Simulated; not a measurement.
# SnP: a line through an energy map, part 2 of 2

One line of a two-coordinate grid on SnP (I4mm, No. 107; 2 atoms in the cell): lattice constant c is varied, at lattice constant a (and b) = 3.764 Å.

DFT PBEsol, scalar-relativistic, plane waves, PAW. Earlier steps stand in the parts before.

**6. Changed: starting moments, spin_polarized true, ecutwfc left out**

Contents of input.yaml:

```yaml
crystal:
  lattice:
    - [-1.88185, 1.88185, 2.9688320412]
    - [1.88185, -1.88185, 2.9688320412]
    - [1.88185, 1.88185, -2.9688320412]
  atoms:
    - { symbol: Sn, position: [0.9941720231, 0.9941720231, 0.0], spin: 3.0 }
    - { symbol: P, position: [0.4338279769, 0.4338279769, 0.0], spin: 2.0 }
kpoints:
  mp_grid: { grid: [16, 16, 16] }
hamiltonian:
  xc: pbesol
scf:
  occupations: { method: gaussian, width: 0.15 }
output:
  forces: true
  eigenvalues: true
  stress: true
magnetization:
  spin_polarized: true
```

On the command line:

```console
$ dft run input.yaml --threads 1 --pin off --max-ram 2048MiB --backend cpu --events-out ev --progress --plain --runs-dir out
```

Log:

```text
Warning: RAYON_NUM_THREADS=1 ignored (pool sized by the plan → 1); use --threads N
Engine: dft, aarch64-unknown-linux-gnu
Pseudopotentials: kind: paw
Pseudopotential: Sn, paw, valence charge 14, recommended cutoff 420 eV (normal), Sn.paw
Pseudopotential: P, paw, valence charge 5, recommended cutoff 420 eV (normal), P.paw
Functional definition: PBEsol
  exchange = pbesol_x
  correlation = pbesol_c
Crystal: 2 atoms, lattice volume = 42.055 Å³
Basis set: ecut = 420 eV, 813 PW (Γ), exchange–correlation on 54×54×54 points (8 copies of the dense FFT grid, shifted against one another)
Bands: 16, of which v1, the nominal top of the filled ones, is band 10 counted from 1 (9 counted from 0)
Symmetry: 8 space group operations
Space group: I4mm (ITA 107), of the structure as read, at distance tolerance 3.5e-5 Å
Magnetic group: BNS 107.227 (UNI 887), of the structure as read, at distance tolerance 3.5e-5 Å
k-points: 349 of 4096 (time reversal used)
Non-local potential: Sn, projectors of the file, l = 0: 2, l = 1: 2, l = 2: 2, l = 3: 2
Non-local potential: P, projectors of the file, l = 0: 2, l = 1: 2, l = 2: 2
PAW form: soft (Blöchl's): semilocal exchange-correlation on the pseudo side does not see the compensation charge
PAW frozen core: Sn, regenerated for the run's functional, and the local potential with it (the file was generated under x = pbe(κ = 0.804, μ = 0.2195149727645171), c = pbe(β = 0.06672455060314922))
PAW frozen core: P, regenerated for the run's functional, and the local potential with it (the file was generated under x = pbe(κ = 0.804, μ = 0.2195149727645171), c = pbe(β = 0.06672455060314922))
PAW one-centre angular grid: Sn, 590 points (default); XC on 64 Gauss nodes
PAW one-centre angular grid: P, 110 points (default); XC on 64 Gauss nodes
Initial density: superposition of atomic densities (chi_scale 0.1, normalization cell)
Starting moments: Σ|m| = 5 μB on 2 of 2 sites
Initial wavefunctions: pseudopotential atomic-orbital guess
Functional: x = pbesol(κ = 0.804, μ = 0.12345679012345678), c = pbesol(β = 0.046)
iter 1 solved again at ethr=3.08e-3 eV; its pass at ethr=3.10e-3 eV (dr2=5.85e-1 eV) is discarded
SCF iter   1: F=—  HF=-6688.106083 eV  |F-HF|=—  |Δ(HF+E_count)|=         —  Δρ=1.30e-1 (↑1.30e-1 ↓1.28e-1)  dr2=5.87e-1  dr2_m=6.33e0  M=0.415 μB ∫|m|=0.419 μB  β_m=0.30  ethr=3.08e-3  ⟨swp⟩=1.0  Hψ=82203  notcnv=0
preconditioner: auto → Kerker (q_TF=auto, 2.390 Å⁻¹)  [metal: Δε(μ)=0.006 eV  Ē_g=19.764 eV  σ=0.150 eV  W_gap=0.02  n_scr=14 (ndim 8)  ℏωp=25.0 eV  f_vac=0.000  D(μ)=0.67/eV (n_scr^D=0)]
spin=Collinear: Kerker preconditioning applied to the charge; magnetization (m = ρ↑ − ρ↓) channel mixes plain (no charge-response kernel on spin).
SCF iter   2: F=—  HF=-6688.983608 eV  |F-HF|=—  |Δ(HF+E_count)|=   8.78e-1  Δρ=9.14e-2 (↑9.14e-2 ↓9.14e-2)  dr2=3.23e-1  dr2_m=3.17e0  M=0.286 μB ∫|m|=0.292 μB  β_m=0.30  ethr=3.08e-3  ⟨swp⟩=1.9  Hψ=13859  notcnv=0
SCF iter   3: F=—  HF=-6689.404413 eV  |F-HF|=—  |Δ(HF+E_count)|=   4.21e-1  Δρ=6.52e-2 (↑6.34e-2 ↓6.52e-2)  dr2=1.29e-2  dr2_m=1.59e0  M=0.205 μB ∫|m|=0.209 μB  β_m=0.30  ethr=1.70e-3  ⟨swp⟩=3.4  Hψ=22218  notcnv=0  defer=1
SCF iter   4: F=—  HF=-6689.647041 eV  |F-HF|=—  |Δ(HF+E_count)|=   2.43e-1  Δρ=4.57e-2 (↑4.53e-2 ↓4.57e-2)  dr2=4.47e-3  dr2_m=7.97e-1  M=0.151 μB ∫|m|=0.156 μB  β_m=0.30  ethr=6.78e-5  ⟨swp⟩=2.6  Hψ=21919  notcnv=0  defer=13
SCF iter   5: F=—  HF=-6689.777334 eV  |F-HF|=—  |Δ(HF+E_count)|=   1.30e-1  Δρ=3.26e-2 (↑3.26e-2 ↓3.19e-2)  dr2=4.33e-4  dr2_m=4.00e-1  M=0.110 μB ∫|m|=0.116 μB  β_m=0.30  ethr=2.35e-5  ⟨swp⟩=2.0  Hψ=17086  notcnv=0  defer=13
SCF iter   6: F=—  HF=-6689.845187 eV  |F-HF|=—  |Δ(HF+E_count)|=   6.79e-2  Δρ=2.28e-2 (↑2.28e-2 ↓2.28e-2)  dr2=1.26e-4  dr2_m=2.01e-1  M=0.081 μB ∫|m|=0.087 μB  β_m=0.30  ethr=2.28e-6  ⟨swp⟩=2.3  Hψ=16505  notcnv=0  defer=13
SCF iter   7: F=—  HF=-6689.880823 eV  |F-HF|=—  |Δ(HF+E_count)|=   3.56e-2  Δρ=1.63e-2 (↑1.62e-2 ↓1.63e-2)  dr2=2.53e-5  dr2_m=1.01e-1  M=0.059 μB ∫|m|=0.066 μB  β_m=0.30  ethr=6.61e-7  ⟨swp⟩=2.4  Hψ=15781  notcnv=0  defer=13
Mixer restart at iter 7: flushing history
spin-set hold released at iteration 7 (site moments contracting): the magnetisation degrees of freedom join the quasi-Newton model from the next iteration; the mixer history was flushed
SCF iter   8: F=—  HF=-6689.899596 eV  |F-HF|=—  |Δ(HF+E_count)|=   1.88e-2  Δρ=1.15e-2 (↑1.15e-2 ↓1.15e-2)  dr2=1.60e-5  dr2_m=5.11e-2  M=0.044 μB ∫|m|=0.050 μB  β_m=0.65  ethr=1.33e-7  ⟨swp⟩=3.0  Hψ=18619  notcnv=0  defer=13
SCF iter   9: F=—  HF=-6689.920820 eV  |F-HF|=—  |Δ(HF+E_count)|=   2.12e-2  Δρ=4.44e-4 (↑4.35e-4 ↓4.44e-4)  dr2=1.38e-6  dr2_m=7.42e-5  M=0.003 μB ∫|m|=0.007 μB  β_m=0.82  ethr=8.44e-8  ⟨swp⟩=3.8  Hψ=21451  notcnv=0  defer=13
SCF iter  10: F=—  HF=-6689.920921 eV  |F-HF|=—  |Δ(HF+E_count)|=   1.01e-4  Δρ=1.53e-4 (↑1.45e-4 ↓1.53e-4)  dr2=4.06e-7  dr2_m=8.55e-6  M=0.001 μB ∫|m|=0.003 μB  β_m=0.91  ethr=7.28e-9  ⟨swp⟩=3.1  Hψ=19650  notcnv=0  defer=14
SCF iter  11: F=—  HF=-6689.920935 eV  |F-HF|=—  |Δ(HF+E_count)|=   1.45e-5  Δρ=1.18e-5 (↑1.13e-5 ↓1.18e-5)  dr2=4.18e-8  dr2_m=4.56e-8  M=-0.000 μB ∫|m|=0.000 μB  β_m=0.96  ethr=5.26e-10  ⟨swp⟩=8.3  Hψ=71571  notcnv=0
SCF iter  12: F=—  HF=-6689.920935 eV  |F-HF|=—  |Δ(HF+E_count)|=   1.34e-7  Δρ=1.98e-6 (↑1.98e-6 ↓1.53e-6)  dr2=4.61e-9  dr2_m=4.27e-10  M=-0.000 μB ∫|m|=0.000 μB  β_m=0.98  ethr=2.20e-10  ⟨swp⟩=4.9  Hψ=32033  notcnv=0
SCF iter  13: F=-6689.920935 eV  HF=-6689.920935 eV  |F-HF|=4.35e-10  |Δ(HF+E_count)|=   1.32e-9  Δρ=6.19e-7 (↑6.19e-7 ↓6.17e-7)  dr2=8.35e-10  dr2_m=1.18e-11  M=-0.000 μB ∫|m|=0.000 μB  ethr=2.43e-11  ⟨swp⟩=3.3  Hψ=26561  notcnv=0
SCF 1 converged in 13 iterations: F = -6689.920935 eV  dr2 = 8.35e-10
WARN: the starting moments were not kept: the SCF closed with an absolute magnetisation of 3.5e-6 μB, where they sum to 5 μB in size (2 sites). That is at most 0.1 of that sum. Measured as dr2_m measures the in/out step, that magnetisation stands 1.3e-12 eV from none, at or under the dr2_threshold of 1.0e-7 eV: it is no larger than a step whose dr2_m would equal this threshold. The system may hold no moment; this SCF shows only that its start led to no more than that. To try another start: raise the starting moments (crystal.atoms[].spin, magnetization.per_species, magnetization.initial_magnetization, or on a non-collinear deck that types none of these the spinor_matrix: blocks that start its atoms; where the total moment is fixed, keep their sum and leave initial_magnetization as it is; typed ones take the place of any that the run laid by itself, positive ones on a crystal's lanthanoids without a Hubbard term where scf.initial_density.shell_occupations: [] is typed) or, if the notice of its spin-set hold's release reads "site moments contracting" or "site moments show no strong build", lengthen the hold (scf.mixing.spin_hold: { on: { confirm: 4 } }). Each may lead to a state that holds a moment. A second SCF, from the converged charge density, with the starting moments and any scf.initial_density.shell_occupations laid on it anew, would have followed, and was not run: the deck does not ask for one (magnetization.retry_lost_moments is false, the default). To let it run, set magnetization.retry_lost_moments: true and run the deck again, where that key's refused combinations let it; where memory then withholds it, that run's warning says so.
SCF converged after 13 iterations
Magnetization: -0.0000 μB (9.5000 up, 9.5000 down)
Absolute magnetization: 0.0000 μB (∫|ρ↑−ρ↓|, with the PAW one-centre terms)
Spin contamination: 0.0000 ħ² per cell (⟨S²⟩ above its minimum at these occupations)
Per-site moments (μB) at R_I (Å): [(1.0707863307072604e-7, 1.0768433632652747), (-1.4313997473793765e-6, 1.0768433632652747)]
Free energy (F): -6689.920935 eV
Harris-Foulkes:  -6689.920935 eV  (|F-HF|=4.35e-10)
Internal energy: -6689.915030 eV  (E = F + TS)
E sigma→0 (E₀):  -6689.917983 eV
Entropy (-TS):   -0.005906 eV (-2.953 meV/atom)
Fermi energy:    10.601234 eV
--- Per-component energies (eV) ---
  E_band       = -65.358722
  E_kinetic    = 258.430199
  E_local      = -951.233239  (includes V_loc(G=0)·N_el)
  E_nonlocal   = 4.072221
  E_hartree    = 572.834232
  E_xc         = -440.795172
  E_vxc        = -158.427686  (∫ρ·V_xc dr)
  E_paw        = -4620.262833  (= ΣΔE_a)
  E_vpaw       = -363.867577  (= ΣTr[D̂ρ^β])
  E_aug_tail   = 0.000002  (compensation charges beyond the density's cutoff)
  E_ewald      = -1513.291376
  E_core_change = 0.330936  (= ΣΔE_core)
  E_smearing   = -0.005906  (= −TS)
  E_closure    = -0.000000  (closes the sum)
  Σ components = -6689.920935   (vs F -6689.920935, Δ=0.00e0)
--- Forces (eV/Å), atoms counted from 1 ---
  atom   1  Sn    -0.00000000    -0.00000000     0.05699632
  atom   2  P      0.00000000    -0.00000000    -0.05699993
  max |Σ_I F_I| component: 3.62e-6 eV/Å
--- Stress (GPa, compression-positive) ---
        3.953387       0.000000      -0.000000
        0.000000       3.953387      -0.000000
       -0.000000      -0.000000       0.440086
  P = ⅓ Tr σ = 2.7823 GPa (27.823 kbar)
--- Band table (eV; the first three rows and the last of 698) ---
  k-point 0 ↑: bands = ["-11.0011", "-10.9911", "-10.9822", "-10.9639", "-10.9639", "-2.9957", "8.9128", "8.9128", "9.0101", "9.6031", "14.5087", "15.5365", "15.5365", "15.6384", "18.0774", "18.6506"]
  k-point 1 ↑: bands = ["-11.0000", "-10.9881", "-10.9842", "-10.9648", "-10.9626", "-2.9202", "7.8079", "8.7593", "9.4693", "10.2507", "14.3863", "15.2100", "15.5661", "15.8831", "17.3026", "18.4788"]
  k-point 2 ↑: bands = ["-10.9980", "-10.9890", "-10.9798", "-10.9674", "-10.9591", "-2.6938", "6.8133", "8.3628", "9.1075", "11.5733", "14.0544", "14.6235", "14.7790", "16.3344", "17.1065", "18.9674"]
  k-point 348 ↓: bands = ["-11.0496", "-11.0057", "-10.9694", "-10.9238", "-10.9238", "-0.4665", "3.3805", "7.0306", "7.1943", "7.1943", "13.1425", "18.8393", "18.9150", "18.9150", "21.2648", "22.6342"]
```

Wall time 62 s (1 thread of Arm Neoverse V2, shared host); peak memory 0.7 GiB.

```tsv
run	ending	energy change	pressure (GPa)	gap (eV)	force (eV/Å)	cycles	time
step 5	converged	0	2.8	0.00	0.06	7	24 s
variant	converged	0.0 meV/atom	2.8	0.00	0.06	13	62 s
```

With the changed spin polarisation the energy stays within 0.5 meV/atom: no moment survives, so both runs end on the same non-magnetic state.

**7. Grid point (3.764 Å, 6.086 Å)**

Contents of input.yaml:

```yaml
crystal:
  lattice:
    - [-1.88185, 1.88185, 3.04305]
    - [1.88185, -1.88185, 3.04305]
    - [1.88185, 1.88185, -3.04305]
  atoms:
    - { symbol: Sn, position: [0.9941720231, 0.9941720231, 0.0] }
    - { symbol: P, position: [0.4338279769, 0.4338279769, 0.0] }
basis:
  ecutwfc: 420
kpoints:
  mp_grid: { grid: [16, 16, 16] }
hamiltonian:
  xc: pbesol
scf:
  occupations: { method: gaussian, width: 0.15 }
output:
  forces: true
  stress: true
  eigenvalues: true
```

On the command line:

```console
$ dft run input.yaml --threads 1 --pin off --max-ram 2048MiB --backend cpu --events-out ev --progress --plain --runs-dir out
```

Log:

```text
Warning: RAYON_NUM_THREADS=1 ignored (pool sized by the plan → 1); use --threads N
[... 7 set-up lines as earlier in the session ...]
Crystal: 2 atoms, lattice volume = 43.106 Å³
Basis set: ecut = 420 eV, 815 PW (Γ), exchange–correlation on 60×60×60 points (8 copies of the dense FFT grid, shifted against one another)
Bands: 14, of which v1, the nominal top of the filled ones, is band 10 counted from 1 (9 counted from 0)
[... 2 set-up lines as earlier in the session ...]
k-points: 349 of 4096 (time reversal used)
[... 10 set-up lines as earlier in the session ...]
SCF iter   1: F=—  HF=-6689.916003 eV  |F-HF|=—  |Δ(HF+E_count)|=         —  Δρ=4.41e-3  dr2=1.35e-2  ethr=1.77e-3  ⟨swp⟩=5.8  Hψ=29621  notcnv=0
preconditioner: auto → Kerker (q_TF=auto, 2.380 Å⁻¹)  [metal: Δε(μ)=0.076 eV  Ē_g=18.417 eV  σ=0.150 eV  W_gap=0.28  n_scr=14 (ndim 8)  ℏωp=24.7 eV  f_vac=0.000  D(μ)=0.49/eV (n_scr^D=0)]
SCF iter   2: F=—  HF=-6689.911615 eV  |F-HF|=—  |Δ(HF+E_count)|=   4.39e-3  Δρ=2.53e-3  dr2=4.08e-3  ethr=7.12e-5  ⟨swp⟩=1.8  Hψ=8178  notcnv=0
SCF iter   3: F=—  HF=-6689.910405 eV  |F-HF|=—  |Δ(HF+E_count)|=   1.21e-3  Δρ=7.59e-4  dr2=1.46e-4  ethr=2.15e-5  ⟨swp⟩=2.1  Hψ=7963  notcnv=0
SCF iter   4: F=—  HF=-6689.910325 eV  |F-HF|=—  |Δ(HF+E_count)|=   7.99e-5  Δρ=3.29e-4  dr2=3.21e-5  ethr=7.69e-7  ⟨swp⟩=2.1  Hψ=7621  notcnv=0
SCF iter   5: F=—  HF=-6689.910326 eV  |F-HF|=—  |Δ(HF+E_count)|=   1.87e-6  Δρ=1.09e-4  dr2=4.48e-6  ethr=1.69e-7  ⟨swp⟩=2.0  Hψ=7982  notcnv=0
SCF iter   6: F=—  HF=-6689.910325 eV  |F-HF|=—  |Δ(HF+E_count)|=   1.58e-6  Δρ=2.70e-5  dr2=3.57e-7  ethr=2.36e-8  ⟨swp⟩=2.1  Hψ=8012  notcnv=0
SCF iter   7: F=-6689.910325 eV  HF=-6689.910325 eV  |F-HF|=7.54e-9  |Δ(HF+E_count)|=   6.34e-8  Δρ=4.65e-6  dr2=1.02e-8  ethr=5.26e-10  ⟨swp⟩=8.0  Hψ=26222  notcnv=0
SCF 1 converged in 7 iterations: F = -6689.910325 eV  dr2 = 1.02e-8
SCF converged after 7 iterations
Free energy (F): -6689.910325 eV
Harris-Foulkes:  -6689.910325 eV  (|F-HF|=7.54e-9)
Internal energy: -6689.904748 eV  (E = F + TS)
E sigma→0 (E₀):  -6689.907536 eV
Entropy (-TS):   -0.005577 eV (-2.788 meV/atom)
Fermi energy:    10.257151 eV
--- Per-component energies (eV) ---
  E_band       = -71.644438
  E_kinetic    = 257.677434
  E_local      = -972.135560  (includes V_loc(G=0)·N_el)
  E_nonlocal   = 3.967109
  E_hartree    = 580.231416
  E_xc         = -440.483126
  E_vxc        = -158.005216  (∫ρ·V_xc dr)
  E_paw        = -4620.092704  (= ΣΔE_a)
  E_vpaw       = -363.615329  (= ΣTr[D̂ρ^β])
  E_aug_tail   = 0.000003  (compensation charges beyond the density's cutoff)
  E_ewald      = -1499.400254
  E_core_change = 0.330936  (= ΣΔE_core)
  E_smearing   = -0.005577  (= −TS)
  E_closure    = 0.000000  (closes the sum)
  Σ components = -6689.910325   (vs F -6689.910325, Δ=0.00e0)
--- Forces (eV/Å), atoms counted from 1 ---
  atom   1  Sn    -0.00000000    -0.00000000     0.28705262
  atom   2  P      0.00000000    -0.00000000    -0.28705866
  max |Σ_I F_I| component: 6.04e-6 eV/Å
--- Stress (GPa, compression-positive) ---
        3.520321       0.000000      -0.000000
        0.000000       3.520321       0.000000
       -0.000000       0.000000      -3.495407
  P = ⅓ Tr σ = 1.1817 GPa (11.817 kbar)
--- Band table (eV; the first three rows and the last of 349) ---
  k-point 0: bands = ["-11.3608", "-11.3483", "-11.3366", "-11.3224", "-11.3224", "-3.1828", "8.4887", "8.5001", "8.5001", "9.3644", "13.6669", "15.1907", "15.2794", "15.2794"]
  k-point 1: bands = ["-11.3594", "-11.3454", "-11.3386", "-11.3233", "-11.3214", "-3.1076", "7.3425", "8.3440", "9.2420", "9.7805", "13.5968", "14.9293", "15.2439", "15.4642"]
  k-point 2: bands = ["-11.3562", "-11.3443", "-11.3370", "-11.3257", "-11.3187", "-2.8820", "6.3483", "7.9421", "8.9022", "11.1059", "13.5110", "14.2415", "14.3462", "15.9379"]
  k-point 348: bands = ["-11.4001", "-11.3603", "-11.3265", "-11.2887", "-11.2887", "-0.9245", "3.2021", "6.8313", "6.9710", "6.9710", "12.9041", "18.0545", "18.4537", "18.4537"]
```

It took 18 s on 1 thread of Arm Neoverse V2, shared host; peak memory 0.51 GiB.

On the map this point reads 13.0 meV/atom.

**8. Point (3.764 Å, 6.234 Å)**

input.yaml: that of step 7 with these lines changed.

```diff
@@ -2,5 +2,5 @@
   lattice:
-    - [-1.88185, 1.88185, 3.04305]
-    - [1.88185, -1.88185, 3.04305]
-    - [1.88185, 1.88185, -3.04305]
+    - [-1.88185, 1.88185, 3.11725]
+    - [1.88185, -1.88185, 3.11725]
+    - [1.88185, 1.88185, -3.11725]
   atoms:
```

On the command line:

```console
$ dft run input.yaml --threads 1 --pin off --max-ram 2048MiB --backend cpu --events-out ev --progress --plain --runs-dir out
```

Log:

```text
Warning: RAYON_NUM_THREADS=1 ignored (pool sized by the plan → 1); use --threads N
[... 7 set-up lines as earlier in the session ...]
Crystal: 2 atoms, lattice volume = 44.157 Å³
Basis set: ecut = 420 eV, 855 PW (Γ), exchange–correlation on 60×60×60 points (8 copies of the dense FFT grid, shifted against one another)
Bands: 14, of which v1, the nominal top of the filled ones, is band 10 counted from 1 (9 counted from 0)
[... 2 set-up lines as earlier in the session ...]
k-points: 349 of 4096 (time reversal used)
[... 10 set-up lines as earlier in the session ...]
SCF iter   1: F=—  HF=-6689.883085 eV  |F-HF|=—  |Δ(HF+E_count)|=         —  Δρ=4.38e-3  dr2=1.39e-2  ethr=1.77e-3  ⟨swp⟩=5.8  Hψ=29545  notcnv=0
preconditioner: auto → Kerker (q_TF=auto, 2.371 Å⁻¹)  [metal: Δε(μ)=0.015 eV  Ē_g=18.333 eV  σ=0.150 eV  W_gap=0.06  n_scr=14 (ndim 8)  ℏωp=24.4 eV  f_vac=0.000  D(μ)=0.53/eV (n_scr^D=0)]
SCF iter   2: F=—  HF=-6689.878659 eV  |F-HF|=—  |Δ(HF+E_count)|=   4.43e-3  Δρ=2.50e-3  dr2=4.13e-3  ethr=7.33e-5  ⟨swp⟩=1.8  Hψ=8177  notcnv=0
SCF iter   3: F=—  HF=-6689.877449 eV  |F-HF|=—  |Δ(HF+E_count)|=   1.21e-3  Δρ=7.53e-4  dr2=1.47e-4  ethr=2.17e-5  ⟨swp⟩=2.0  Hψ=8032  notcnv=0
SCF iter   4: F=—  HF=-6689.877368 eV  |F-HF|=—  |Δ(HF+E_count)|=   8.08e-5  Δρ=3.28e-4  dr2=3.28e-5  ethr=7.74e-7  ⟨swp⟩=2.2  Hψ=7671  notcnv=0
SCF iter   5: F=—  HF=-6689.877369 eV  |F-HF|=—  |Δ(HF+E_count)|=   3.17e-7  Δρ=1.15e-4  dr2=5.03e-6  ethr=1.73e-7  ⟨swp⟩=2.0  Hψ=7984  notcnv=0
SCF iter   6: F=—  HF=-6689.877367 eV  |F-HF|=—  |Δ(HF+E_count)|=   1.92e-6  Δρ=2.65e-5  dr2=3.72e-7  ethr=2.65e-8  ⟨swp⟩=2.1  Hψ=7989  notcnv=0
SCF iter   7: F=-6689.877367 eV  HF=-6689.877367 eV  |F-HF|=5.27e-9  |Δ(HF+E_count)|=   5.85e-8  Δρ=4.02e-6  dr2=8.67e-9  ethr=5.26e-10  ⟨swp⟩=8.2  Hψ=26386  notcnv=0
SCF 1 converged in 7 iterations: F = -6689.877367 eV  dr2 = 8.67e-9
SCF converged after 7 iterations
Free energy (F): -6689.877367 eV
Harris-Foulkes:  -6689.877367 eV  (|F-HF|=5.27e-9)
Internal energy: -6689.871271 eV  (E = F + TS)
E sigma→0 (E₀):  -6689.874319 eV
Entropy (-TS):   -0.006096 eV (-3.048 meV/atom)
Fermi energy:    9.934608 eV
--- Per-component energies (eV) ---
  E_band       = -77.696764
  E_kinetic    = 257.031162
  E_local      = -993.270467  (includes V_loc(G=0)·N_el)
  E_nonlocal   = 3.881576
  E_hartree    = 587.829229
  E_xc         = -440.208321
  E_vxc        = -157.630398  (∫ρ·V_xc dr)
  E_paw        = -4619.930543  (= ΣΔE_a)
  E_vpaw       = -363.370901  (= ΣTr[D̂ρ^β])
  E_aug_tail   = 0.000003  (compensation charges beyond the density's cutoff)
  E_ewald      = -1485.534845
  E_core_change = 0.330936  (= ΣΔE_core)
  E_smearing   = -0.006096  (= −TS)
  E_closure    = 0.000000  (closes the sum)
  Σ components = -6689.877367   (vs F -6689.877367, Δ=0.00e0)
--- Forces (eV/Å), atoms counted from 1 ---
  atom   1  Sn    -0.00000000     0.00000000     0.44768075
  atom   2  P      0.00000000     0.00000000    -0.44768651
  max |Σ_I F_I| component: 5.75e-6 eV/Å
--- Stress (GPa, compression-positive) ---
        3.116008       0.000000      -0.000000
        0.000000       3.116008       0.000000
       -0.000000       0.000000      -6.375650
  P = ⅓ Tr σ = -0.0479 GPa (-0.479 kbar)
--- Band table (eV; the first three rows and the last of 349) ---
  k-point 0: bands = ["-11.7103", "-11.6918", "-11.6777", "-11.6695", "-11.6695", "-3.3680", "7.9976", "8.1113", "8.1113", "9.1130", "12.9074", "14.7683", "15.0366", "15.0366"]
  k-point 1: bands = ["-11.7088", "-11.6888", "-11.6798", "-11.6703", "-11.6688", "-3.2930", "6.9030", "7.9529", "9.0037", "9.3387", "12.8587", "14.6524", "14.9552", "15.0801"]
  k-point 2: bands = ["-11.7048", "-11.6858", "-11.6804", "-11.6725", "-11.6668", "-3.0682", "5.9106", "7.5462", "8.6933", "10.6560", "12.8611", "13.8914", "14.0846", "15.5595"]
  k-point 348: bands = ["-11.7419", "-11.7016", "-11.6697", "-11.6413", "-11.6413", "-1.3545", "3.0343", "6.6346", "6.7525", "6.7525", "12.6750", "17.3076", "18.0191", "18.0191"]
```

Wall time 18 s (1 thread of Arm Neoverse V2, shared host); peak memory 0.51 GiB.

Energy on the map's scale: 29.5 meV/atom.

**9. The line in numbers**

The summary covers parts 1 to 2.

| lattice constant c (Å) | step | energy (meV/atom) | slope (meV/atom per Å) | pressure (GPa) | largest force on an atom (eV/Å) |
| --- | --- | --- | --- | --- | --- |
| 5.641 | 3 | 46.8 | −277 | 7.6 | 0.69 |
| 5.789 | 4 | 17.3 | −126 | 4.9 | 0.26 |
| 5.938 | 5 | 7.7 | −10 | 2.8 | 0.06 |
| 6.086 | 7 | 13.0 | 77 | 1.2 | 0.29 |
| 6.234 | 8 | 29.5 | 141 | 0.0 | 0.45 |

Energies count from the relaxed crystal. Slopes come from the forces (and the stress, where the cell changes), not from differences of energies.

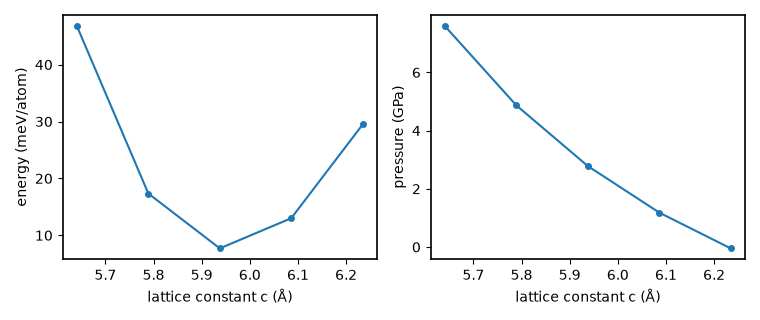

Energy and pressure along the line.

```tsv
run	outcome
step 6, run with starting moments, spin_polarized true, ecutwfc left out (against step 5)	0.0 meV/atom
```

Along the line the energy is lowest at 5.938 Å, 7.7 meV/atom from the zero. A fit to energies and slopes at the lowest point and its two neighbours puts the minimum at 5.9525 Å, with a curvature of about 650 meV/atom per Å². The well is lopsided: two grid steps out, the energy rises by 39.1 meV/atom towards smaller values and 21.8 meV/atom towards larger ones. The highest point computed, at 5.641 Å, lies 39.1 meV/atom above the lowest. This is one cut through a surface in two coordinates; the map's lowest point lies off it. A rigid map gives upper bounds: relaxing the other coordinates can only lower a point.
